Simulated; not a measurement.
Structure data:

```
CELL_PARAMETERS angstrom
3.75936 0.00000 0.00000
-1.87968 3.25570 0.00000
0.00000 0.00000 4.86856
ATOMIC_POSITIONS crystal
Pt 0.00000 0.00000 0.00000
Se 0.66667 0.33333 0.73937
Se 0.33333 0.66667 0.26063
```

### What would you see if this were drawn?

The material is PtSe2. The symmetry is that of P-3m1 (No. 164), on a primitive hexagonal lattice. This arrangement goes by the name cadmium iodide (CdI₂, 1T) type. Counting shared atoms by their share gives 1 Pt, 2 Se, or 3 atoms. Each Pt atom is coordinated by six Se in a distorted octahedral arrangement at 2.51 Å. About every Se there are three Pt in a trigonal pyramidal arrangement at 2.51 Å. The contacts within bonding distance build PtSe2 layers parallel to (001).

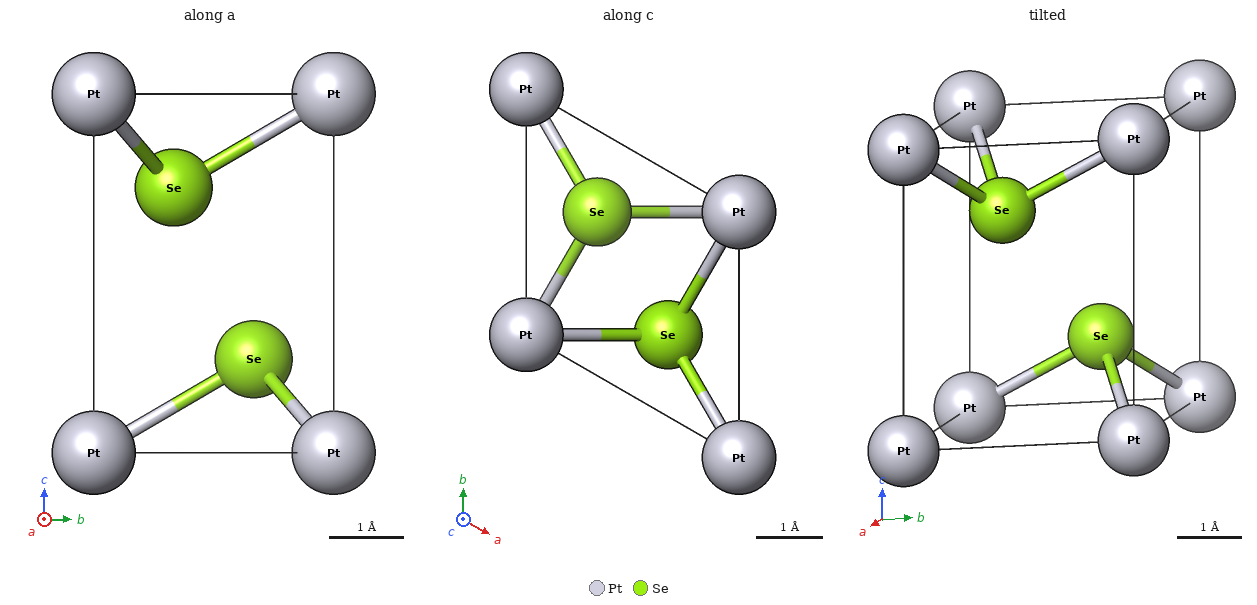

Ball-and-stick drawing of the structure, looking along the a axis, along the c axis and slightly off an axis. The edges of the conventional unit cell are marked.

The model was built from a structure listed in the Materials Project. Earlier steps of the study may have refined or changed the cell and positions. It went into a calculation with the program.

Time and hardware: a run of the PBEsol single point behind this (3 atoms in its input) took 30 s (wall time) on one thread of Arm Neoverse V1, with a peak memory of 0.71 GiB. The host was shared, so the time is rough. The program was a development build.
